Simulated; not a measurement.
Single-point calculation, with input and output: Ta

The run: single-point calculation of Ta (R-3m, 1 atom in the cell). Method and program: DFT PBEsol, scalar-relativistic, plane waves, PAW, no spin polarisation.

The structure derives from an entry of the Crystallography Open Database. It belongs to a series of runs on one base structure; here: ratio of the length along [111] to the lengths across it x 1.41, volume and fractional coordinates fixed. Figures and captions count atoms from 1; the log counts them from 0 in places.

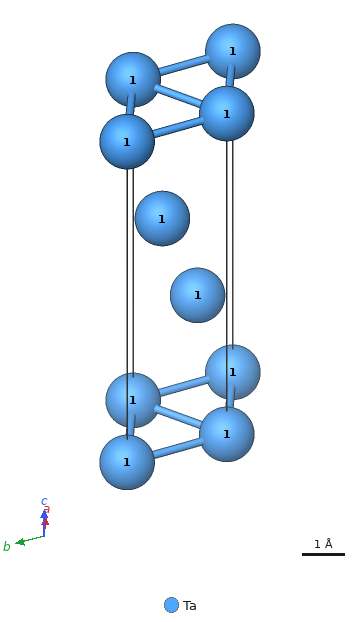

**Figure 1.** The structure (ball-and-stick view of the cell 3 times as large as that of the calculation, set on its symmetry axes, seen at an oblique angle; atoms are numbered from 1 in the order of the input). An atom can appear more than once, as a periodic image.

### The input
```yaml
crystal:
  lattice:
    - [0.5143222927, 2.3959892174, 2.3959892174]
    - [2.3959892174, 0.5143222927, 2.3959892174]
    - [2.3959892174, 2.3959892174, 0.5143222927]
  atoms:
    - { symbol: Ta, position: [0.0, 0.0, 0.0] }
basis:
  ecutwfc: 420
kpoints:
  mp_grid: { grid: [22, 22, 22] }
hamiltonian:
  xc: pbesol
scf:
  occupations: { method: gaussian, width: 0.15 }
output:
  forces: true
  stress: true
  eigenvalues: true
  write_density: true
  write_potential: true
  elf: true
  volumetric_format: npy
```

Machine: 1 thread of Intel Xeon @ 2.70GHz, 189 GiB of memory available, shared host.

Launch command:
```bash
dft run input.yaml --threads 1 --pin off --max-ram 2560MiB --backend cpu --events-out ev --progress --plain --runs-dir out
```

### Output
```
Engine: dft, x86_64-unknown-linux-gnu
Pseudopotentials: kind: paw
Pseudopotential: Ta, paw, valence charge 13, recommended cutoff 420 eV (normal), Ta.paw
Functional definition: PBEsol
  exchange = pbesol_x
  correlation = pbesol_c
Crystal: 1 atoms, lattice volume = 18.788 Å³
Basis set: ecut = 420 eV, 395 PW (Γ), exchange–correlation on 48×48×48 points (8 copies of the dense FFT grid, shifted against one another)
Bands: 11, of which v1, the nominal top of the filled ones, is band 7 counted from 1 (6 counted from 0)
Symmetry: 12 space group operations
Space group: R-3m (ITA 166), of the structure as read, at distance tolerance 2.7e-5 Å
k-points: 1024 of 10648
Non-local potential: Ta, projectors of the file, l = 0: 3, l = 1: 2, l = 2: 2, l = 3: 1
PAW form: soft (Blöchl's): semilocal exchange-correlation on the pseudo side does not see the compensation charge
PAW frozen core: Ta, regenerated for the run's functional, and the local potential with it (the file was generated under x = pbe(κ = 0.804, μ = 0.2195149727645171), c = pbe(β = 0.06672455060314922))
PAW one-centre angular grid: Ta, 590 points (default); XC on 64 Gauss nodes
Initial density: superposition of atomic densities (neutral atoms: chi_scale 0, normalization atom), corrected by the library's trained network
Initial wavefunctions: pseudopotential atomic-orbital guess
Functional: x = pbesol(κ = 0.804, μ = 0.12345679012345678), c = pbesol(β = 0.046)
SCF iter   1: F=—  HF=-9805.620570 eV  |F-HF|=—  |Δ(HF+E_count)|=         —  Δρ=4.41e-3  dr2=5.47e-3  ethr=1.77e-3  ⟨swp⟩=5.0  Hψ=63432  notcnv=0
preconditioner: auto → none  [metal: Δε(μ)=0.001 eV  Ē_g=8.026 eV  σ=0.150 eV  W_gap=0.00  n_scr=2 (ndim 8)  ℏωp=19.2 eV  f_vac=0.000  D(μ)=1.14/eV (n_scr^D=14)  sad-step TF]
SCF iter   2: F=—  HF=-9805.619465 eV  |F-HF|=—  |Δ(HF+E_count)|=   1.10e-3  Δρ=2.78e-3  dr2=2.20e-3  ethr=4.21e-5  ⟨swp⟩=1.1  Hψ=19660  notcnv=0
SCF iter   3: F=—  HF=-9805.618891 eV  |F-HF|=—  |Δ(HF+E_count)|=   5.74e-4  Δρ=3.84e-4  dr2=1.27e-5  ethr=1.69e-5  ⟨swp⟩=2.1  Hψ=13619  notcnv=0
SCF iter   4: F=—  HF=-9805.618889 eV  |F-HF|=—  |Δ(HF+E_count)|=   2.25e-6  Δρ=4.87e-5  dr2=1.97e-7  ethr=9.78e-8  ⟨swp⟩=2.4  Hψ=17876  notcnv=0
iter 5 did not close the SCF: its close was put off for the readings that it lacked (scf_convergence_deferred on its scf_iter line)
SCF iter   5: F=-9805.618889 eV  HF=-9805.618889 eV  |F-HF|=1.85e-9  |Δ(HF+E_count)|=   8.21e-8  Δρ=8.04e-6  dr2=8.08e-9  ethr=1.52e-9  ⟨swp⟩=2.1  Hψ=13957  notcnv=0
SCF iter   6: F=-9805.618889 eV  HF=-9805.618889 eV  |F-HF|=1.02e-10  |Δ(HF+E_count)|=   1.12e-9  Δρ=1.54e-6  dr2=1.71e-10  ethr=6.22e-11  ⟨swp⟩=5.8  Hψ=59919  notcnv=0
SCF 1 converged in 6 iterations: F = -9805.618889 eV  dr2 = 1.71e-10
  greatest PAW one-centre occupation: 1.000 electrons in one spin orbital (limit 2), on the Ta atom at site 0 (counted from 0), in its partial waves of l = 0
```

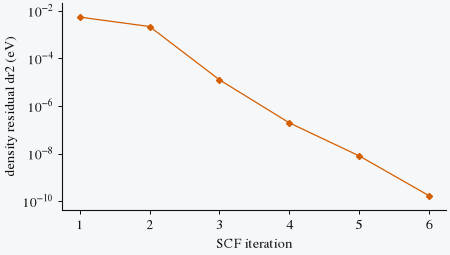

**Figure 2.** Convergence of the self-consistent field: density residual dr2 against the SCF iteration. The residual falls at every step.

```
SCF converged after 6 iterations
Free energy (F): -9805.618889 eV
Harris-Foulkes:  -9805.618889 eV  (|F-HF|=1.02e-10)
Internal energy: -9805.606042 eV  (E = F + TS)
E sigma→0 (E₀):  -9805.612465 eV
Entropy (-TS):   -0.012847 eV (-12.847 meV/atom)
Fermi energy:    18.033903 eV
--- Per-component energies (eV) ---
  E_band       = -117.573022
  E_kinetic    = 367.963775
  E_local      = -639.195037  (includes V_loc(G=0)·N_el)
  E_nonlocal   = 19.234384
  E_hartree    = 227.118020
  E_xc         = -217.140492
  E_vxc        = -204.030502  (∫ρ·V_xc dr)
  E_paw        = -8273.115570  (= ΣΔE_a)
  E_vpaw       = -115.781621  (= ΣTr[D̂ρ^β])
  E_aug_tail   = 0.000145  (compensation charges beyond the density's cutoff)
  E_ewald      = -1290.684912
  E_core_change = 0.213646  (= ΣΔE_core)
  E_smearing   = -0.012847  (= −TS)
  E_closure    = 0.000000  (closes the sum)
  Σ components = -9805.618889   (vs F -9805.618889, Δ=0.00e0)
--- Forces (eV/Å), atoms counted from 1 ---
  atom   1  Ta    -0.00000000     0.00000000     0.00000000
  max |Σ_I F_I| component: 4.11e-33 eV/Å
--- Stress (GPa, compression-positive) ---
        8.352524     -19.715233     -19.715233
      -19.715233       8.352524     -19.715233
      -19.715233     -19.715233       8.352524
  P = ⅓ Tr σ = 8.3525 GPa (83.525 kbar)
--- Band table (eV; the first three rows and the last of 1024) ---
  k-point 0: bands = ["-49.5302", "-16.0681", "-14.9446", "-14.9446", "9.9752", "15.2554", "18.9531", "18.9531", "23.1158", "23.1158", "27.6498"]
  k-point 1: bands = ["-49.5252", "-16.0634", "-14.9945", "-14.9551", "10.0838", "15.3287", "18.8353", "19.0568", "22.7814", "23.0571", "28.0392"]
  k-point 2: bands = ["-49.5107", "-16.0495", "-15.1384", "-14.9855", "10.3989", "15.5414", "18.5217", "19.3653", "22.0209", "22.8901", "28.9384"]
  k-point 1023: bands = ["-49.5170", "-16.3914", "-14.9576", "-14.9576", "12.1816", "16.3496", "18.8058", "18.8058", "23.2403", "23.8638", "23.8638"]
```

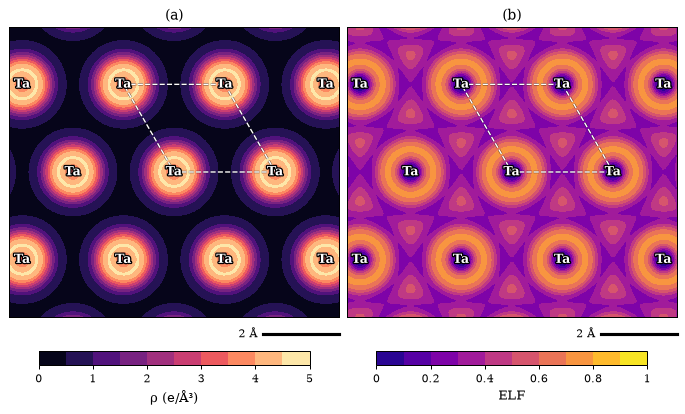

**Figure 3.** (a) valence electron density; (b) electron localisation function on the (001) plane of the conventional cell. The section cuts through Ta sites. Ta–Ta (2.66 Å): ρ at the midpoint is about 0.44 e/Å³; the ELF is about 0.30 at the midpoint (no shared electron pair). Away from the nuclei the density in this plane falls to 0.39 e/Å³ at its lowest. The ELF has a maximum of about 0.50 in the space between the atoms. The strong features right at Ta lie inside the PAW spheres (semicore, d or f shells) and say nothing about bonding. In a PAW calculation such maps are meaningful between the atoms, not at the nuclei.

### Key numbers

- outcome: converged
- space group (tolerance 0.01 Å): R-3m (166)
- electrons treated: 13
- free energy: −9805.6189 eV
- Fermi energy: 18.034 eV
- gap on the k-point mesh: none (metallic)
- pressure: 8.35 GPa
- largest force (length of the vector): under 0.001 eV/Å
- wall time: 20 s
- peak memory: 0.49 GiB

Spin–orbit coupling is left out, which matters for Ta. The cell is under a pressure of 8.4 GPa at this level, so it is not at its volume of zero pressure.
